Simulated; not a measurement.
System: Co, space group P-3m1 (No. 164).

Structure:
```cif
data_structure
_symmetry_space_group_name_H-M 'P 1'
_symmetry_Int_Tables_number 1
_cell_length_a 2.4874
_cell_length_b 2.4874
_cell_length_c 4.0633
_cell_angle_alpha 90.000
_cell_angle_beta 90.000
_cell_angle_gamma 120.000
_cell_volume 21.77
loop_
_atom_site_label
_atom_site_type_symbol
_atom_site_fract_x
_atom_site_fract_y
_atom_site_fract_z
_atom_site_occupancy
Co1 Co 0.33333 0.66667 0.74014 1
Co2 Co 0.66667 0.33333 0.25986 1
```

Calculation: all-electron LAPW DFT, collinear spins; energies at scaled volumes of the given cell, shape and fractions fixed, counted from the fit's minimum, third-order Birch-Murnaghan fit. Level: PBE, collinear spin.

k mesh 12×12×7; occupations Fermi–Dirac; smearing width 0.05 eV; potentials all electron LAPW, scalar relativistic; program settings basis error eV/atom 0.0005.

Predict the energy, pressure and cell moment against volume. The volume takes the values 10.23, 10.45, 10.67, 10.89, 11.10, 11.32, 11.54 Å³/atom.

A third-order Birch–Murnaghan fit gives V0 = 10.92 Å³/atom, B0 = 208 GPa and B′ = 4.2. The energy is 31.68 meV/atom at volume 10.23 Å³/atom and 20.62 meV/atom at 11.54 Å³/atom; the lowest computed point is at volume 10.89 Å³/atom (0.08 meV/atom). The pressure falls from 15.57 GPa at volume 10.23 Å³/atom to −10.22 GPa at 11.54 Å³/atom, and changes sign near 10.92 Å³/atom. The cell moment rises from 3.13 μB at volume 10.23 Å³/atom to 3.36 μB at 11.54 Å³/atom.

| volume (Å³/atom) | energy (meV/atom) | pressure (GPa) | cell moment (μB) |
| --- | --- | --- | --- |
| 10.23 | 31.68 | 15.57 | 3.13 |
| 10.45 | 14.30 | 10.10 | 3.19 |
| 10.67 | 3.99 | 5.15 | 3.24 |
| 10.89 | 0.08 | 0.69 | 3.27 |
| 11.10 | 1.91 | −3.32 | 3.31 |
| 11.32 | 8.92 | −6.94 | 3.34 |
| 11.54 | 20.62 | −10.22 | 3.36 |

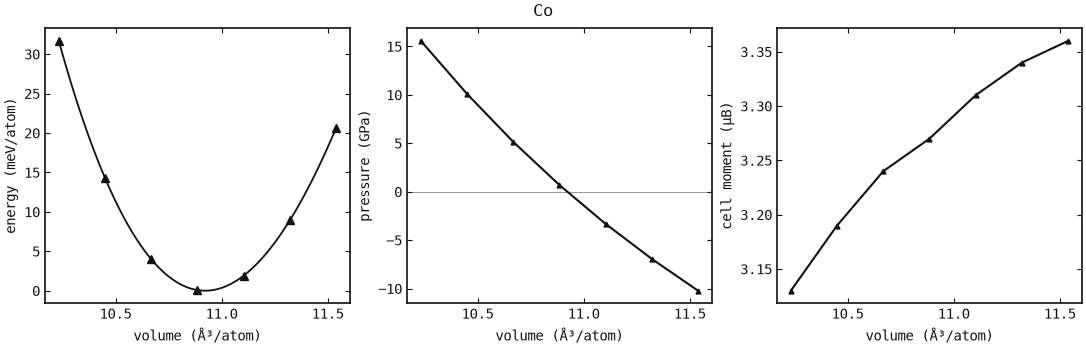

Note: the atomic fractions, and in a volume scan the shape, are frozen while scaling, which makes layered, chain and framework solids too stiff.

A run of the PBE equation of state behind this (2 atoms in its input) took 3.1 min of wall time on 2 threads of Arm Neoverse V2. The host was shared with other jobs. The program was a development build.
